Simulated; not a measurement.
Start from this file.

```yaml
crystal:
  lattice:
    - [-3.27620, 0.00000, 0.00000]
    - [-1.63810, -2.83727, 0.00000]
    - [0.00000, 0.00000, 18.73177]
  atoms:
    - { symbol: Mo, position: [0.33333, 0.33333, 0.33008] }
    - { symbol: Mo, position: [0.66667, 0.66667, 0.66992] }
    - { symbol: Se, position: [0.33333, 0.33333, 0.58053] }
    - { symbol: Se, position: [0.66667, 0.66667, 0.24068] }
    - { symbol: Se, position: [0.33333, 0.33333, 0.75932] }
    - { symbol: Se, position: [0.66667, 0.66667, 0.41947] }
```

What would you see if this were drawn?

The formula is MoSe2. The cell comprises 2 formula units: 2 Mo, 4 Se. The polyhedra are MoSe6 trigonal prisms; they share edges. Each Mo has six Se in a trigonal prismatic arrangement at 2.53 Å. The neighbours of Se are three Mo in a trigonal pyramidal arrangement at 2.53 Å. Some metal-metal contacts may not be counted. The contacts within bonding distance build MoSe2 layers parallel to (001).

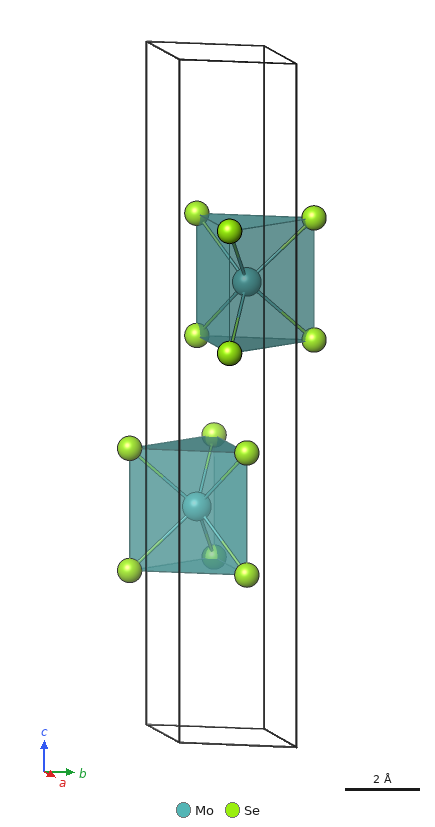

A polyhedral rendering, viewed slightly off an axis. One simulation cell is framed, with atoms on its boundary repeated. Some atoms of the next cells are drawn as well. Colours: molybdenum teal, selenium green.

The structure comes from a structure as deposited in the Crystallography Open Database. The crystal was then opened or pressed together across a cut. It went into a calculation with the program.

Time and hardware: the PBE+D3(BJ) single point behind this (6 atoms in its input) took 3.4 s of wall time on 2 threads of Intel Xeon 6975P-C (Granite Rapids), with a peak memory of 0.6 GiB. Command: `dft run input.yaml --threads 2 --pin off --max-ram 5120MiB --backend cpu --events-out ev --progress --plain --runs-dir out`. The host was shared, and the program was a development build.
